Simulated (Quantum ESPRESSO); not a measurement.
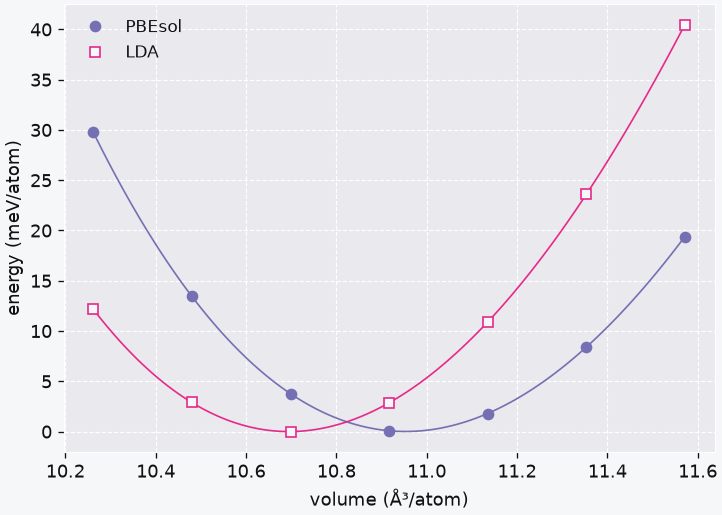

The picture above shows the energy against volume, with one curve for each functional, for AlGaN₂ (space group P3m1).

Calculation (Quantum ESPRESSO 7.5): plane-wave DFT, no spin polarisation; energies at scaled volumes of the given cell, shape and fractions fixed, counted from the fit's minimum, third-order Birch-Murnaghan fit. All runs: no spin polarisation.

```json
{"setting": "k mesh", "value": "10×10×5"}
{"setting": "occupations", "value": "Fermi–Dirac"}
{"setting": "smearing width", "value": "0.05 eV"}
{"setting": "wave cutoff", "value": "761.9 eV"}
{"setting": "density cutoff", "value": "6095 eV"}
```

Settings that differ: PBEsol: potentials GBRV-1.5-PBEsol; LDA: potentials GBRV-1.5-LDA.

Tabulate the plotted points.

PBEsol:
```tsv
volume (Å³/atom)	energy (meV/atom)
10.26	29.78
10.48	13.45
10.70	3.76
10.92	0.07
11.14	1.79
11.35	8.38
11.57	19.38
```

LDA:
```tsv
volume (Å³/atom)	energy (meV/atom)
10.26	12.18
10.48	2.90
10.70	0.00
10.92	2.86
11.14	10.88
11.35	23.58
11.57	40.46
```

Caveats: shape and atomic fractions are frozen while scaling, which makes layered, chain and framework solids too stiff.

Wall-clock times with 4 atoms in the input: LDA single point (7 runs), 15 to 16 s each; PBEsol single point (7 runs), 15 to 16 s each; LDA equation of state, 1.8 min; PBEsol equation of state, 1.9 min. They ran on 2 MPI ranks of Intel Xeon 6975P-C (Granite Rapids). This isn't a like-for-like benchmark. The hosts were shared with other jobs.
